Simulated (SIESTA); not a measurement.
System: BiTeBr (space group P3m1).

Calculation (SIESTA 5.4.2): DFT in numerical atomic orbitals with pseudopotentials, no spin polarisation; energies at scaled volumes of the given cell, shape and fractions fixed, counted from the fit's minimum, third-order Birch-Murnaghan fit. All runs: no spin polarisation.

k mesh 7×7×4; occupations Fermi–Dirac; smearing width 0.05 eV; potentials PseudoDojo 0.4 standard, converted to PSML, two zetas on semicore shells.

What does the calculation give for the pressure against volume, with one curve for each functional? The cases: PBEsol; LDA.

The fitted equilibrium volumes, smallest first, are LDA 35.231, PBEsol 36.203 Å³/atom. The fitted bulk moduli, smallest first, are PBEsol 42.6, LDA 45.9 GPa. For PBEsol, the pressure falls from 2.62 GPa at volume 34.31 Å³/atom to −2.42 GPa at 38.69 Å³/atom, and changes sign near 36.24 Å³/atom. For LDA, the pressure falls from 1.29 GPa at volume 34.31 Å³/atom to −3.49 GPa at 38.69 Å³/atom, and changes sign near 35.24 Å³/atom.

PBEsol:
```tsv
volume (Å³/atom)	pressure (GPa)
34.31	2.62
35.04	1.55
35.77	0.57
36.50	-0.31
37.23	-1.08
37.96	-1.78
38.69	-2.42
```

LDA:
```tsv
volume (Å³/atom)	pressure (GPa)
34.31	1.29
35.04	0.26
35.77	-0.67
36.50	-1.50
37.23	-2.24
37.96	-2.90
38.69	-3.49
```

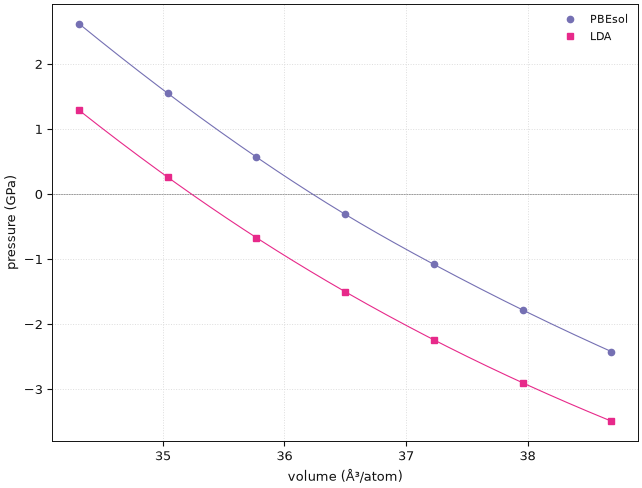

Keep in mind: mulliken charges of long orbitals; spin-orbit coupling left out, heavy elements; the atomic fractions, and in a volume scan the shape, are frozen while scaling, which makes layered, chain and framework solids too stiff.

Wall times with 3 atoms in the input: PBEsol single point (7 runs), 36 to 40 s each; LDA single point (7 runs), 48 to 51 s each; PBEsol equation of state, 4.4 min; LDA equation of state, 5.7 min. They ran on one thread of Arm Neoverse V1 or Intel Xeon Platinum 8259CL (Skylake/Cascade Lake). Each time covers all that its run computed. The hosts were shared with other jobs.
